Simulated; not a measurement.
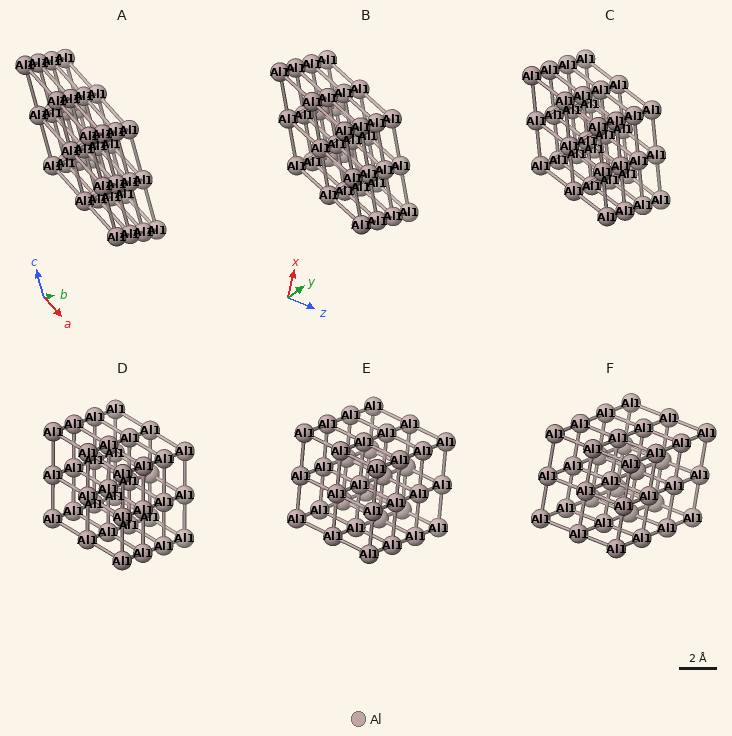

Frames of a one-coordinate scan of crystalline Al (Im-3m). x, y and z are the Cartesian axes of the input. The picture is a ball-and-stick view of the cell of the calculation, repeated 2 × 3 × 2 with one cell outlined, seen slightly off an axis.

The calculation used an electronic-structure code, DFT LDA, scalar-relativistic, plane waves, PAW. (plane-wave cutoff 420 eV; k-point mesh 24 × 24 × 24; occupations methfessel paxton; smearing width 0.2 eV; no spin polarisation). Energies (free energies at the smearing named) are counted from the cell as listed in its source, which wasn't relaxed.

Q: Which coordinate changes from frame to frame?

A: The ratio of the cell's length along [111] to its lengths across, counted as 1 for the reference, is changed at fixed volume (a trigonal path), with the atoms kept at their fractional coordinates. In the frames the relative ratio is 0.60 (A), 0.85 (B), 1.08 (C), 1.41 (D), 1.70 (E), 2.00 (F). Their energies are 2087 meV/atom, 109 meV/atom, 15 meV/atom, 220 meV/atom, 366 meV/atom, 427 meV/atom.

Cost: 11 of the runs behind this (LDA single point) took 2.3 to 8.4 s of wall time each (median 7.5 s), on one thread of Arm Neoverse V2. Launch command: `dft run input.yaml --threads 1 --pin off --max-ram 2560MiB --backend cpu --events-out ev --progress --plain --runs-dir out`. The hosts were shared with other jobs. The program was a development build.
